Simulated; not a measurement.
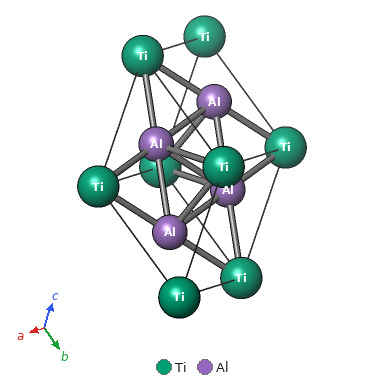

System: TiAl₃, space group I4/mmm (No. 139). The picture shows the cell.

The given structure:
```
CELL_PARAMETERS angstrom
-1.90777 1.90777 4.27700
1.90777 -1.90777 4.27700
1.90777 1.90777 -4.27700
ATOMIC_POSITIONS crystal
Ti 0.00000 0.00000 0.00000
Al 0.50000 0.50000 0.00000
Al 0.75000 0.25000 0.50000
Al 0.25000 0.75000 0.50000
```

Displacement pattern for amplitude 1 (x, y, z for each atom, in the order of the cell):
```json
{"atom": "Ti1", "x": "0.00", "y": "0.00", "z": "-0.56"}
{"atom": "Al2", "x": "0.00", "y": "0.00", "z": "1.00"}
{"atom": "Al3", "x": "0.00", "y": "0.00", "z": "-0.01"}
{"atom": "Al4", "x": "0.00", "y": "0.00", "z": "-0.01"}
```

Computed with an electronic-structure code: a normal mode of the cell frozen into a crystal at growing amplitude, by plane-wave density functional theory with PAW datasets, free energies less that of the undisturbed cell; scalar-relativistic. Level: PBEsol, no spin polarisation.

- wave cutoff: 420 eV
- k mesh: 18×18×18
- occupations: Gaussian
- smearing width: 0.15 eV
- k shift: (0, 0, 0) (mesh steps)
- start: relaxed

The points at mode amplitude −0.09, −0.03, 0.06 and 0.12 follow from computed ones by symmetry.

Describe the result: the energy change against mode amplitude. The mode amplitude takes the values −0.120, −0.090, −0.060, −0.030, 0.000, 0.015, 0.030, 0.045, 0.060, 0.075, 0.090, 0.105, 0.120 Å.

The energy rises on both sides of the starting structure, which is therefore the lowest of these points. The energy change is 46.0 meV/cell at mode amplitude −0.120 Å and 46.0 meV/cell at 0.120 Å; the lowest computed point is at mode amplitude 0.000 Å (0.0 meV/cell), and no other minimum shows. The harmonic force constant k (E = k x²/2 near the start) is 6.35 eV/Å². The phonon wavenumber is 203 cm⁻¹.

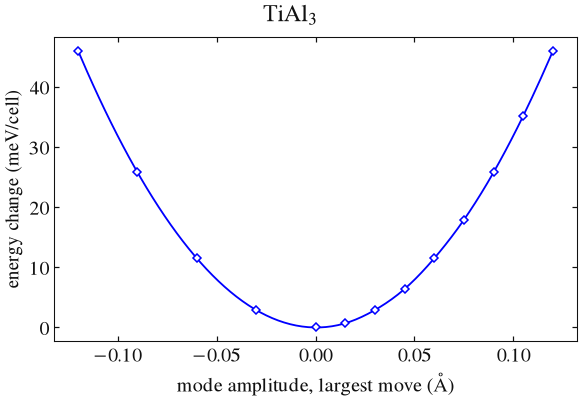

Timing: 9 of the runs behind this (PBEsol single point; inputs of 4 atoms) took 14 to 55 s of wall time each (median 54 s), on 1 to 2 threads of Intel Xeon 6975P-C (Granite Rapids) or Intel Xeon at 2.5 GHz (Skylake/Cascade Lake). Launch command of the longest: `dft run input.yaml --threads 2 --pin off --max-ram 5120MiB --backend cpu --events-out ev --progress --plain --runs-dir out`. The hosts were shared, so the times are rough. The program was a development build.
